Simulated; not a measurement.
The coordinates of a crystal:

```yaml
crystal:
  lattice:
    - [6.42200, 0.00000, 0.00000]
    - [0.00000, 6.42200, 0.00000]
    - [0.00000, 0.00000, 6.35778]
  atoms:
    - { symbol: Te, position: [0.50000, 0.00000, 0.00000] }
    - { symbol: Te, position: [0.00000, 0.50000, 0.00000] }
    - { symbol: Te, position: [0.00000, 0.00000, 0.50000] }
    - { symbol: La, position: [0.00000, 0.00000, 0.00000] }
    - { symbol: Te, position: [0.50000, 0.50000, 0.50000] }
    - { symbol: La, position: [0.50000, 0.50000, 0.00000] }
    - { symbol: La, position: [0.50000, 0.00000, 0.50000] }
    - { symbol: La, position: [0.00000, 0.50000, 0.50000] }
```

Say what kind of structure these coordinates give.

It has the composition LaTe. Strictly the space group is I4/mmm (No. 139, within 0.01 Å). It is a distorted form of a face-centred cubic structure, space group Fm-3m (No. 225) within 0.25 Å: rock salt (NaCl type). Cell content 4 La, 4 Te; Z = 4. The polyhedra are LaTe6 octahedra; they share corners and edges. The neighbours of Te are six La in an octahedral arrangement at 3.18 to 3.21 Å. About every La there are six Te in an octahedral arrangement at 3.18 to 3.21 Å. The bonds build a three-dimensional framework.

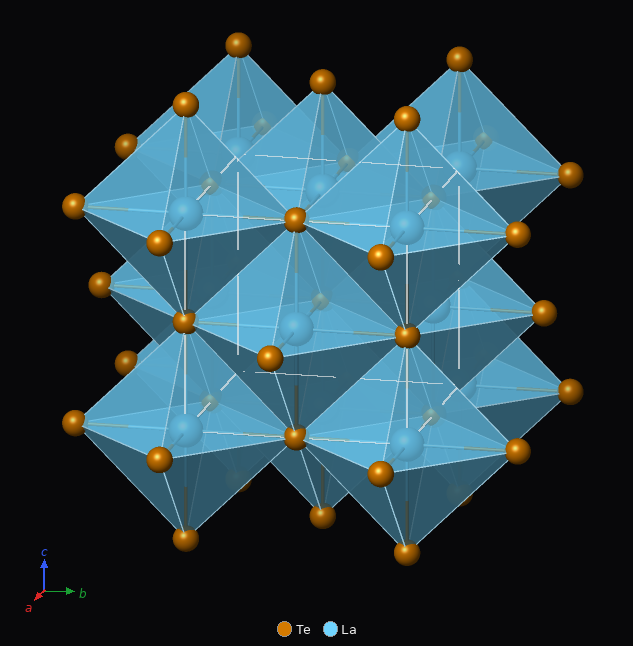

The image is a polyhedral drawing of a crystal, viewed slightly off an axis. The drawn cell (a repeat of the simulation cell) is drawn as a box. Some neighbours outside the box are added. Colours: lanthanum blue, tellurium orange.

Starting structure: a structure as deposited in the Crystallography Open Database. The cell was then strained or its atoms displaced on purpose. A calculation with the program used it as input.

The run behind this (2 atoms in its input) took 36 s (wall time) on one thread of Arm Neoverse V1, with a peak memory of 0.46 GiB. Launch command: `dft run input.yaml --threads 1 --pin off --max-ram 3072MiB --backend cpu --events-out ev --progress --plain --runs-dir out`. The host was shared with other jobs. The program was a development build.
